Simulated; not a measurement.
Single-point calculation, with input and output: PtTe2

PtTe2 (P-3m1, 3 atoms in the cell), computed with DFT LDA, scalar-relativistic, plane waves, PAW, PAW set soft_1, no spin polarisation.

The structure derives from an entry of the Crystallography Open Database. Figures and captions count atoms from 1; the log counts them from 0 in places.

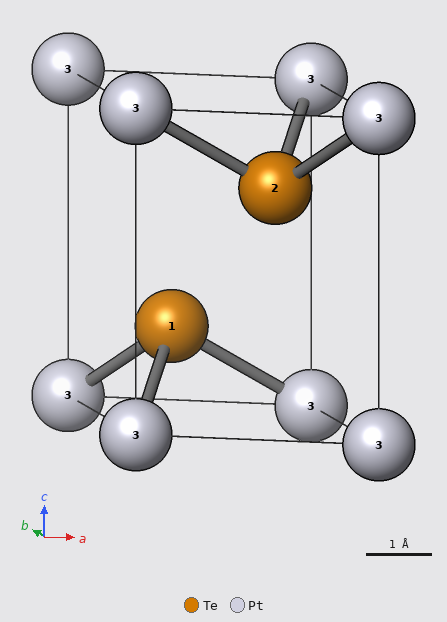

Figure 1. The input geometry (ball-and-stick view of the cell of the calculation, seen slightly off an axis; atoms are numbered from 1 in the order of the input). Near neighbours in the crystal (not all of them lie inside the picture): Te has 3 Pt at 2.64 Å; Pt has 6 Te at 2.64 Å.

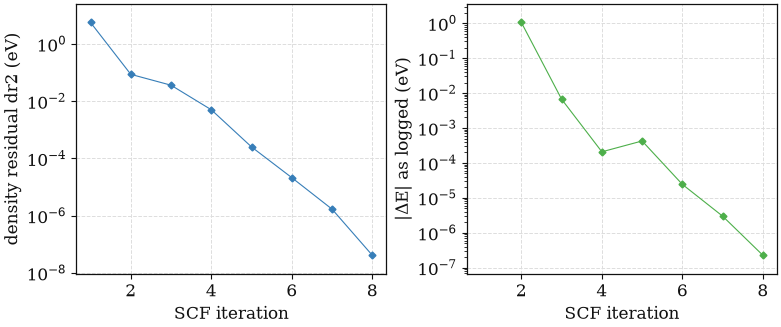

Figure 2. Convergence of the self-consistent field: density residual dr2 and size of the energy change against the SCF iteration. The residual falls at every step.

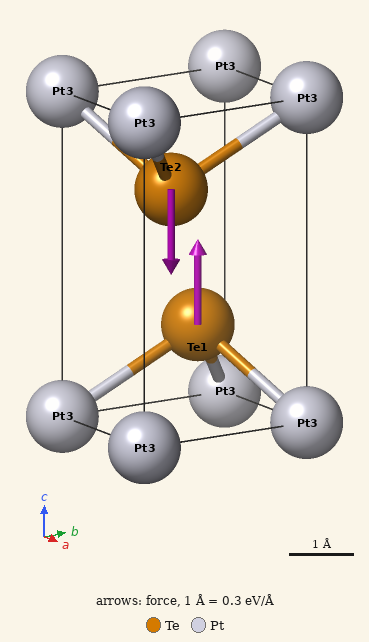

Figure 3. Forces on the atoms as pink arrows (ball-and-stick view of the cell of the calculation, seen slightly off an axis; atoms are numbered from 1 in the order of the input). The largest act on Te1, Te2 (0.41 eV/Å). The geometry is not a stationary point of this energy.

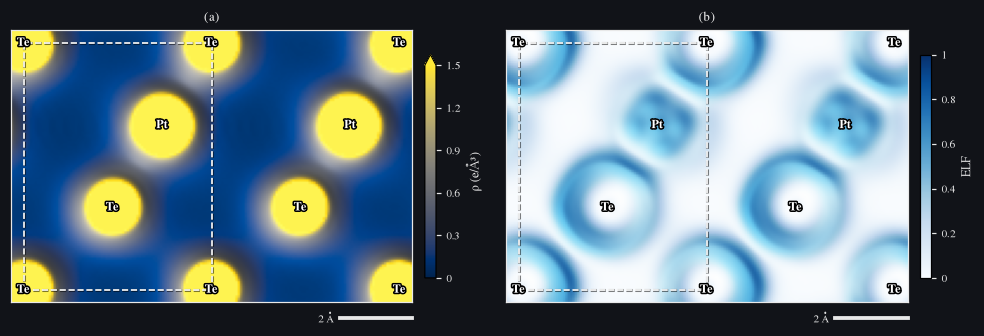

Figure 4. (a) valence pseudo-density; (b) electron localisation function on the (110) plane of the conventional cell. Atoms in the plane: Te and Pt. Te–Pt (2.64 Å): ρ at the midpoint is about 0.53 e/Å³; the ELF is about 0.50 at the midpoint. Away from the nuclei the density in this plane falls to 0.02 e/Å³ at its lowest. The strong features right at Pt lie inside the PAW spheres (semicore, d or f shells) and say nothing about bonding. Core electrons are frozen (PAW), so the fields are smoothed inside the atomic spheres.

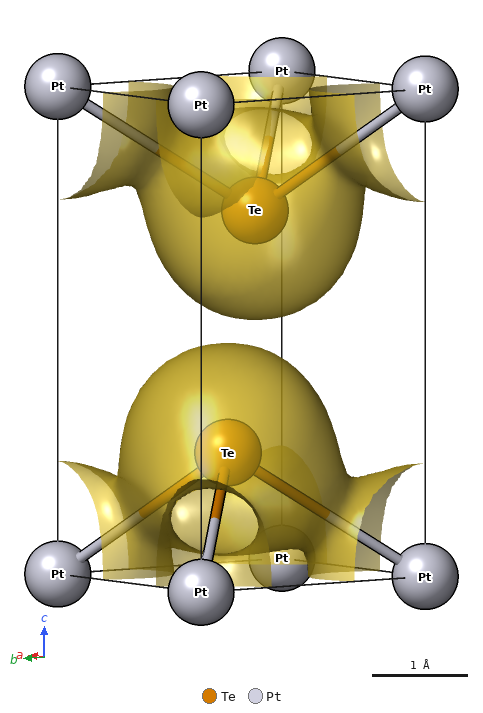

Figure 5. Isosurface of the valence pseudo-density at 0.4 e/Å³ (yellow), seen at an oblique angle. Sticks mark near contacts. The outline is the cell set on symmetry axes. At this value the density is joined into sheets; it holds about 85 % of the electrons treated as valence (semicore included). On the grid the lowest density along these lines, outside the cores, is 0.53 e/Å³ (Te–Pt, 2.64 Å).

These pictures come from the run below.

### Input
```yaml
crystal:
  lattice:
    - [3.912617193, 0.0, 0.0]
    - [-1.9563085965, 3.3884258844, 0.0]
    - [0.0, 0.0, 5.1583945072]
  atoms:
    - { symbol: Te, position: [0.3333333333, 0.6666666667, 0.2633098781] }
    - { symbol: Te, position: [0.6666666667, 0.3333333333, 0.7366901219] }
    - { symbol: Pt, position: [0.0, 0.0, 0.0] }
basis:
  ecutwfc: 420
kpoints:
  mp_grid: { grid: [12, 12, 10] }
hamiltonian:
  xc: lda
  pseudopotentials: { kind: paw, paw: { folder: soft_1 } }
scf:
  occupations: { method: gaussian, width: 0.15 }
output:
  forces: true
  stress: true
  eigenvalues: true
  write_density: true
  write_potential: true
  elf: true
  volumetric_format: npy
```

Launched with:
```bash
dft run input.yaml --threads 1 --pin off --max-ram 2048MiB --backend cpu --events-out ev --progress --plain --runs-dir out
```

### Output
```
Warning: [file] the record states the generating functional pbe (its physics header spells it `PBE`), which answers neither for hamiltonian.xc's functional nor for the lda family's — results may be inconsistent (PPs are generated against a specific XC)
Warning: [file] the record states the generating functional pbe (its physics header spells it `PBE`), which answers neither for hamiltonian.xc's functional nor for the lda family's — results may be inconsistent (PPs are generated against a specific XC)
Engine: dft, aarch64-unknown-linux-gnu
Pseudopotentials: kind: paw
Pseudopotential: Te, paw, valence charge 16, recommended cutoff 420 eV (normal), [file]
Pseudopotential: Pt, paw, valence charge 18, recommended cutoff 420 eV (normal), [file]
Functional definition: SPW92
  exchange = slater_x
  correlation = pw_c
Crystal: 3 atoms, lattice volume = 68.388 Å³
Basis set: ecut = 420 eV, 1385 PW (Γ)
Bands: 30, of which v1, the nominal top of the filled ones, is band 25 counted from 1 (24 counted from 0)
Symmetry: 12 space group operations
Space group: P-3m1 (ITA 164), of the structure as read, at distance tolerance 4.1e-5 Å
k-points: 162 of 1440
Non-local potential: Te, projectors of the file, l = 0: 2, l = 1: 2, l = 2: 2, l = 3: 1
Non-local potential: Pt, projectors of the file, l = 0: 3, l = 1: 2, l = 2: 2, l = 3: 1
PAW form: soft (Blöchl's): semilocal exchange-correlation on the pseudo side does not see the compensation charge
PAW frozen core: Te, regenerated for the run's functional, and the local potential with it (the file was generated under x = pbe(κ = 0.804, μ = 0.2195149727645171), c = pbe(β = 0.06672455060314922))
PAW frozen core: Pt, regenerated for the run's functional, and the local potential with it (the file was generated under x = pbe(κ = 0.804, μ = 0.2195149727645171), c = pbe(β = 0.06672455060314922))
PAW one-centre angular grid: Te, 590 points (default); XC on 64 Gauss nodes
PAW one-centre angular grid: Pt, 590 points (default); XC on 64 Gauss nodes
Initial density: superposition of atomic densities (chi_scale 0.1, normalization cell, long waves kept (reshape's long-wave potential 0.01 eV rms))
Initial wavefunctions: pseudopotential atomic-orbital guess
Functional: x = slater, c = lda
SCF iter   1: F=—  HF=-25903.047527 eV  |F-HF|=—  |Δ(HF+E_count)|=         —  Δρ=7.99e-2  dr2=5.63e0  ethr=3.10e-3  ⟨swp⟩=7.4  Hψ=22492  notcnv=0
preconditioner: auto → Kerker (q_TF=auto, 2.590 Å⁻¹)  [metal: Δε(μ)=0.026 eV  Ē_g=9.208 eV  σ=0.150 eV  W_gap=0.10  n_scr=22 (ndim 8)  ℏωp=21.1 eV  f_vac=0.001  D(μ)=0.66/eV (n_scr^D=2)]
SCF iter   2: F=—  HF=-25901.997453 eV  |F-HF|=—  |Δ(HF+E_count)|=    1.05e0  Δρ=1.73e-2  dr2=8.66e-2  ethr=3.10e-3  ⟨swp⟩=3.0  Hψ=11258  notcnv=0  defer=79
SCF iter   3: F=—  HF=-25902.004128 eV  |F-HF|=—  |Δ(HF+E_count)|=   6.67e-3  Δρ=9.71e-3  dr2=3.61e-2  ethr=1.73e-4  ⟨swp⟩=1.0  Hψ=5388  notcnv=0  defer=79
SCF iter   4: F=—  HF=-25902.004336 eV  |F-HF|=—  |Δ(HF+E_count)|=   2.08e-4  Δρ=3.23e-3  dr2=5.01e-3  ethr=7.22e-5  ⟨swp⟩=1.0  Hψ=4779  notcnv=0  defer=79
SCF iter   5: F=—  HF=-25902.003911 eV  |F-HF|=—  |Δ(HF+E_count)|=   4.25e-4  Δρ=5.76e-4  dr2=2.51e-4  ethr=1.00e-5  ⟨swp⟩=2.6  Hψ=7607  notcnv=0  defer=79
SCF iter   6: F=—  HF=-25902.003886 eV  |F-HF|=—  |Δ(HF+E_count)|=   2.43e-5  Δρ=1.43e-4  dr2=2.12e-5  ethr=5.02e-7  ⟨swp⟩=2.4  Hψ=7695  notcnv=0  defer=79
SCF iter   7: F=—  HF=-25902.003889 eV  |F-HF|=—  |Δ(HF+E_count)|=   2.99e-6  Δρ=3.78e-5  dr2=1.68e-6  ethr=4.23e-8  ⟨swp⟩=2.4  Hψ=6269  notcnv=0  defer=79
SCF iter   8: F=-25902.003889 eV  HF=-25902.003889 eV  |F-HF|=1.75e-8  |Δ(HF+E_count)|=   2.27e-7  Δρ=6.01e-6  dr2=4.11e-8  ethr=2.00e-10  ⟨swp⟩=11.9  Hψ=38892  notcnv=0
SCF 1 converged in 8 iterations: F = -25902.003889 eV  dr2 = 4.11e-8
  greatest PAW one-centre occupation: 1.000 electrons in one spin orbital (limit 2), on the Pt atom at site 2 (counted from 0), in its partial waves of l = 0
SCF converged after 8 iterations
Free energy (F): -25902.003889 eV
Harris-Foulkes:  -25902.003889 eV  (|F-HF|=1.75e-8)
Internal energy: -25901.989821 eV  (E = F + TS)
E sigma→0 (E₀):  -25901.996855 eV
Entropy (-TS):   -0.014068 eV (-4.689 meV/atom)
Fermi energy:    14.908353 eV
--- Per-component energies (eV) ---
  E_band       = -651.999319
  E_kinetic    = 951.242381
  E_local      = -4970.498645  (includes V_loc(G=0)·N_el)
  E_nonlocal   = 353.671870
  E_hartree    = 2308.032446
  E_xc         = -479.089232
  E_vxc        = -481.533396  (∫ρ·V_xc dr)
  E_paw        = -18244.686256  (= ΣΔE_a)
  E_vpaw       = -1120.942508  (= ΣTr[D̂ρ^β])
  E_aug_tail   = 0.001209  (compensation charges beyond the density's cutoff)
  E_ewald      = -5822.484787
  E_core_change = 1.821192  (= ΣΔE_core)
  E_smearing   = -0.014068  (= −TS)
  E_closure    = 0.000000  (closes the sum)
  Σ components = -25902.003889   (vs F -25902.003889, Δ=0.00e0)
--- Forces (eV/Å), atoms counted from 1 ---
  atom   1  Te    -0.00000000     0.00000000     0.40715591
  atom   2  Te     0.00000000    -0.00000000    -0.40715591
  atom   3  Pt    -0.00000000     0.00000000     0.00000000
  max |Σ_I F_I| component: 9.20e-31 eV/Å
--- Stress (GPa, compression-positive) ---
        7.684159      -0.000000      -0.000000
       -0.000000       7.684159       0.000000
       -0.000000       0.000000       3.383491
  P = ⅓ Tr σ = 6.2506 GPa (62.506 kbar)
--- Band table (eV; the first three rows and the last of 162) ---
  k-point 0: bands = ["-84.6698", "-38.7598", "-38.7598", "-38.7101", "-22.6633", "-22.6633", "-22.6423", "-22.6370", "-22.6358", "-22.6358", "-22.6346", "-22.6346", "-22.6273", "-22.6273", "0.2101", "3.9493", "7.5130", "8.7741", "8.7741", "10.7807", "10.7807", "11.9022", "14.4938", "14.4938", "15.9768", "15.9768", "16.5726", "17.5277", "19.6786", "20.9687"]
  k-point 1: bands = ["-84.6698", "-38.7598", "-38.7598", "-38.7101", "-22.6627", "-22.6627", "-22.6423", "-22.6369", "-22.6368", "-22.6368", "-22.6341", "-22.6341", "-22.6273", "-22.6273", "0.2608", "3.7423", "7.7630", "8.7830", "8.7830", "10.7771", "10.7771", "11.9174", "14.3842", "14.3842", "16.1255", "16.1255", "16.2641", "17.6137", "19.9019", "20.9255"]
  k-point 2: bands = ["-84.6698", "-38.7598", "-38.7598", "-38.7101", "-22.6610", "-22.6610", "-22.6424", "-22.6385", "-22.6385", "-22.6368", "-22.6344", "-22.6344", "-22.6271", "-22.6271", "0.4112", "3.2562", "8.3652", "8.8064", "8.8064", "10.7678", "10.7678", "11.9650", "14.1517", "14.1517", "15.5531", "16.4741", "16.4741", "17.8682", "20.3606", "20.7857"]
  k-point 161: bands = ["-84.6697", "-38.7635", "-38.7635", "-38.7097", "-22.6527", "-22.6526", "-22.6526", "-22.6412", "-22.6334", "-22.6334", "-22.6322", "-22.6307", "-22.6287", "-22.6287", "2.8229", "2.8229", "8.3214", "8.3214", "8.6086", "10.2634", "10.5590", "10.5590", "11.0720", "11.9871", "11.9871", "17.5540", "17.5540", "21.1560", "21.6213", "21.6213"]
```

### Key numbers

| quantity | value |
| --- | --- |
| outcome | converged |
| space group (tolerance 0.01 Å) | P-3m1 (164) |
| electrons treated | 50 |
| free energy | −25902.0039 eV |
| Fermi energy | 14.908 eV |
| gap on the k-point mesh | none (metallic) |
| pressure | 6.25 GPa |
| largest force (length of the vector) | 0.407 eV/Å |
| hardware | 1 thread of Arm Neoverse N1, 98 GiB of memory available, shared host |
| wall time | 43 s |
| peak memory | 0.47 GiB |

### Remarks

The program warns: the PAW datasets were made with another functional. Spin–orbit coupling is left out, which matters for Pt.
